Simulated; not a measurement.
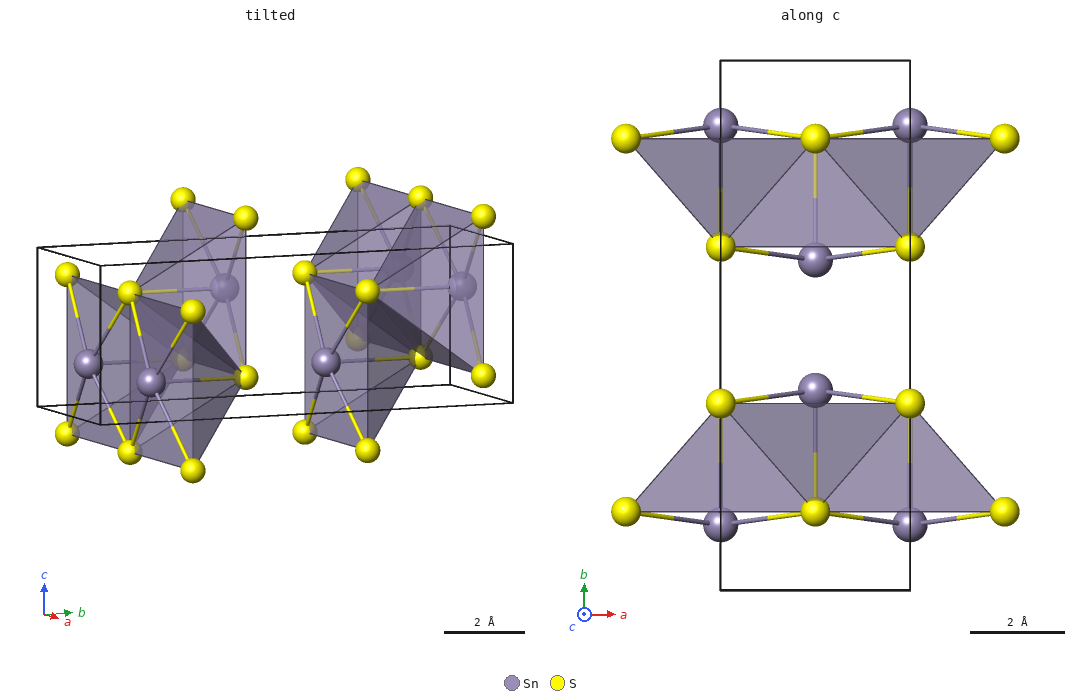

Structure drawing (polyhedral), viewed slightly off an axis and along the c axis. One conventional unit cell is outlined, and atoms on its boundary appear in each equivalent place. A few atoms beyond the faces are included.

SnS, space group Cmcm (No. 63), a = 4.055 Å, b = 11.345 Å, c = 4.061 Å, α = 90.00°, β = 90.00°, γ = 90.00°. It derives from a measured structure from the Crystallography Open Database. Earlier steps of the study may have refined or changed the cell and positions. It was run through an electronic-structure code as a DFT input.

This one geometry was computed with an electronic-structure code (DFT, plane waves, PAW) at four levels of theory: PBE+D3(BJ) with spin-orbit coupling, PBE+D3(BJ), PBEsol and r2SCAN.

Q: Which level gives the highest pressure at this volume, and what does that say about its equilibrium volume?

A: Highest: r2SCAN (1.2 GPa), which points to the largest equilibrium volume. Lowest, with the smallest volume: PBEsol (-0.8 GPa). Levels within 0.5 GPa of each other can't be told apart.

Q: How does the band gap change with the level of theory?

A: PBEsol: a gap of 0.10 eV, indirect; PBE+D3(BJ) with spin-orbit coupling: a gap of 0.16 eV, indirect; PBE+D3(BJ): a gap of 0.17 eV, indirect; r2SCAN: a gap of 0.28 eV, indirect.

Q: Collect the results in a table.

A:
| level | cutoff (eV) | k-mesh of the run's cell | gap (eV) | pressure (GPa) |
| --- | --- | --- | --- | --- |
| PBE+D3(BJ) with spin-orbit coupling | 420 | 10×10×10 | 0.16 | 0.0 |
| PBE+D3(BJ) | 420 | 10×10×10 | 0.17 | 0.0 |
| PBEsol | 420 | 10×10×10 | 0.10 | -0.8 |
| r2SCAN | 500 | 10×10×10 | 0.28 | 1.2 |

Gaps are taken on the k-mesh or band path of each run.

Wall time of the runs with 4 atoms in the input: PBEsol single point, 1.7 min; PBE+D3(BJ) single point, 2.1 min; r2SCAN single point, 2.6 min; PBE+D3(BJ) single point with spin-orbit coupling, 3 min. They ran on one thread of Arm Neoverse V1 or Intel Xeon Platinum 8488C (Sapphire Rapids). The times give a sense of scale, and aren't a controlled comparison. The hosts were shared with other jobs. The program was a development build.
